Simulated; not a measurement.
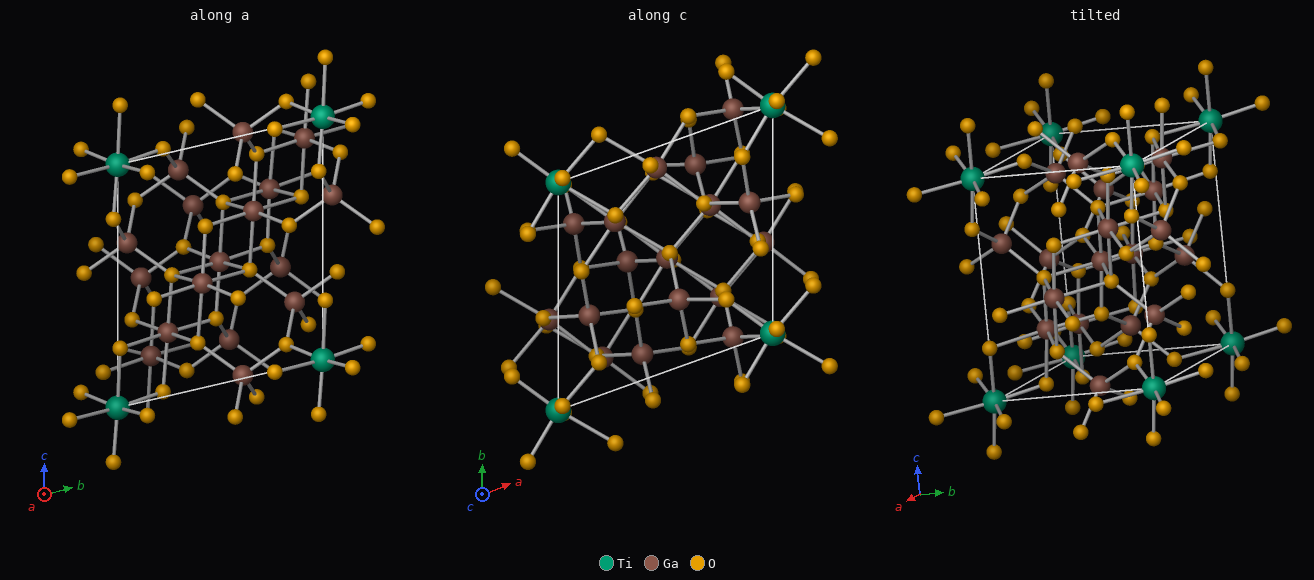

We look at a ball-and-stick model of the crystal along the a axis, along the c axis and slightly off an axis. The wireframe shows the simulation cell. Some atoms of the next cells are drawn as well.

Size of the cell: a = 7.639 Å, b = 7.757 Å, c = 8.519 Å, α = 72.52°, β = 75.43°, γ = 67.19°.

The composition is TiGa15O24.

### Describe the coordination of Ti.

Six O in a distorted octahedral arrangement at about 1.9 to 2.1 Å.

### What is the topology of the bonding, in broad terms?

The bonds build a three-dimensional framework.

The cell started as a structure listed in the Materials Project, repeated into a supercell with a point defect put in. The atoms were relaxed in a fixed cell with DFT PBE, scalar-relativistic, plane waves, PAW.

Time and hardware: the PBE relaxation behind this (40 atoms in its input) took 82 s on 8 threads of Arm Neoverse V1, with a peak memory of 2.1 GiB. The host was shared with other jobs. The program was a development build.
